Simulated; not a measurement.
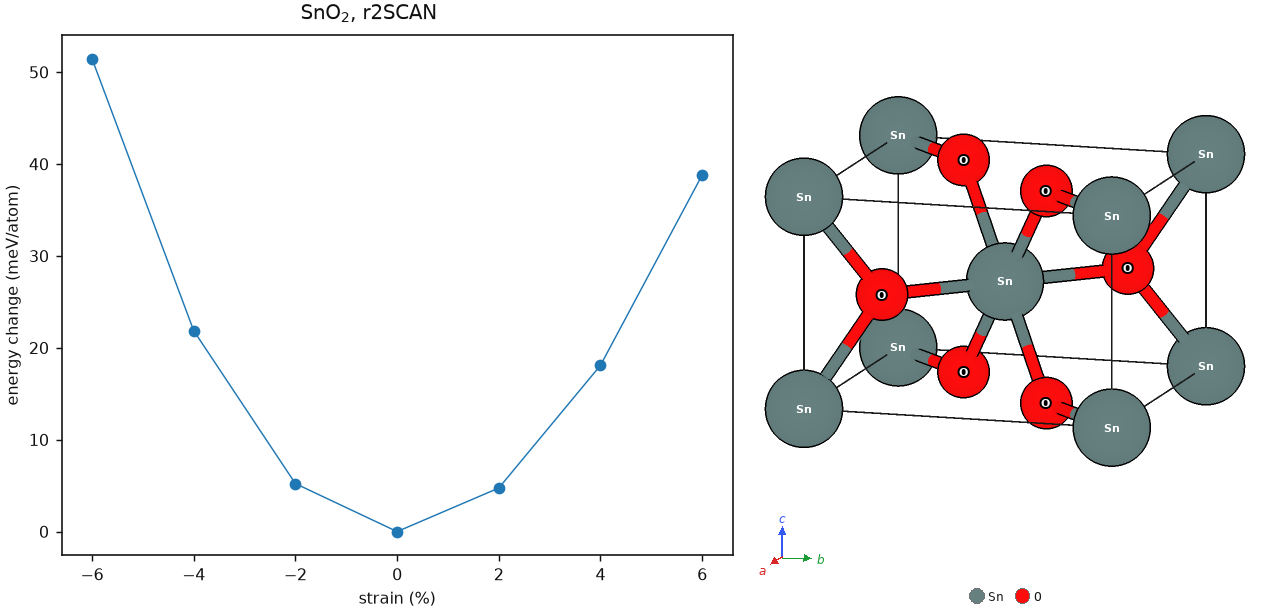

The picture above shows the energy change against strain for SnO₂, space group P4_2/mnm (No. 136). The cell is drawn beside the plot.

Structure:
```yaml
crystal:
  lattice:
    - [4.75994, 0.00000, 0.00000]
    - [0.00000, 4.75994, 0.00000]
    - [0.00000, 0.00000, 3.20071]
  atoms:
    - { symbol: Sn, position: [0.50000, 0.50000, 0.50000] }
    - { symbol: Sn, position: [0.00000, 0.00000, 0.00000] }
    - { symbol: O, position: [0.30591, 0.30591, 0.00000] }
    - { symbol: O, position: [0.80591, 0.19409, 0.50000] }
    - { symbol: O, position: [0.19409, 0.80591, 0.50000] }
    - { symbol: O, position: [0.69409, 0.69409, 0.00000] }
```

Method: energy, stress and cell of a relaxed crystal along a series of strains, atoms and what the cell freedom names relaxed within the symmetry; stress is positive in compression; plane waves with PAW datasets, Γ-centred k mesh; energies extrapolated to zero smearing. Level: r2SCAN, no spin polarisation.

- wave cutoff: 500 eV
- k mesh: 6×6×8
- occupations: Gaussian
- smearing width: 0.02 eV
- strain kind: uniaxial along c
- cell freedom: lengths a and b free, angles held

From this curve and the settings, what does the calculation give for the band gap, volume change and c/a at the same points?

The band gap stays open and runs from 2.165 eV at strain −6 % to 1.362 eV at 6 %. The volume change rises from −1.87 % at strain −6 % to 1.73 % at 6 %. The c/a rises from 0.6186 at strain −6 % to 0.7276 at 6 %.

```csv
strain (%),band gap (eV),volume change (%),c/a
-6,2.165,-1.87,0.6186
-4,2.045,-1.20,0.6363
-2,1.910,-0.60,0.6543
0,1.768,0.00,0.6724
2,1.625,0.58,0.6907
4,1.488,1.15,0.7091
6,1.362,1.73,0.7276
```

Wall time of the runs with 6 atoms in the input: r2SCAN single point, 6.5 s on one thread of Intel Xeon 6975P-C (Granite Rapids); r2SCAN cell relaxation (6 runs), 1.7 to 2.3 min each on one thread of Intel Xeon at 2.5 GHz (Skylake/Cascade Lake). Launch command: `dft run input.yaml --threads 1 --pin off --max-ram 2560MiB --backend cpu --events-out ev --progress --plain --runs-dir out`. The times give a sense of scale, and aren't a controlled comparison. The hosts were shared, and the program was a development build.
